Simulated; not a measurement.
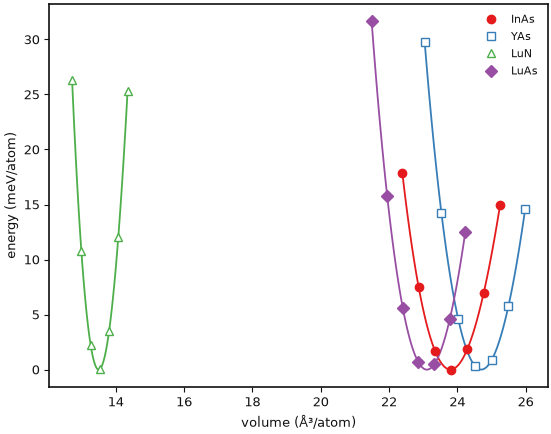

The picture above shows the energy against volume, with one curve for each compound, for InAs, LuAs, LuN and YAs (all in space group Fm-3m (No. 225)).

How it was computed, with an electronic-structure code: all-electron LAPW DFT, no spin polarisation; energies at scaled volumes of the given cell, shape and fractions fixed, counted from the fit's minimum, third-order Birch-Murnaghan fit. Level: PBE.

- occupations: Fermi–Dirac
- smearing width: 0.05 eV
- potentials: all electron LAPW, scalar relativistic

Settings that differ: InAs: k mesh 8×8×8; YAs: k mesh 8×8×8; LuN: k mesh 10×10×10; LuAs: k mesh 8×8×8.

Q: Order the curves by fitted equilibrium volume, smallest first.

A: LuN 13.499, LuAs 23.109, InAs 23.800, YAs 24.701 Å³/atom.

Q: Order the curves by fitted bulk modulus, smallest first.

A: InAs 60.8, YAs 76.2, LuAs 79.3, LuN 169.8 GPa.

Cost: 4 timed runs behind this (PBE equation of state; inputs of 2 atoms) needed 41 to 59 s of wall time each, on one thread of Intel Xeon 6975P-C (Granite Rapids) or Intel Xeon Platinum 8488C (Sapphire Rapids). The hosts were shared, so the times are rough. The program was a development build.
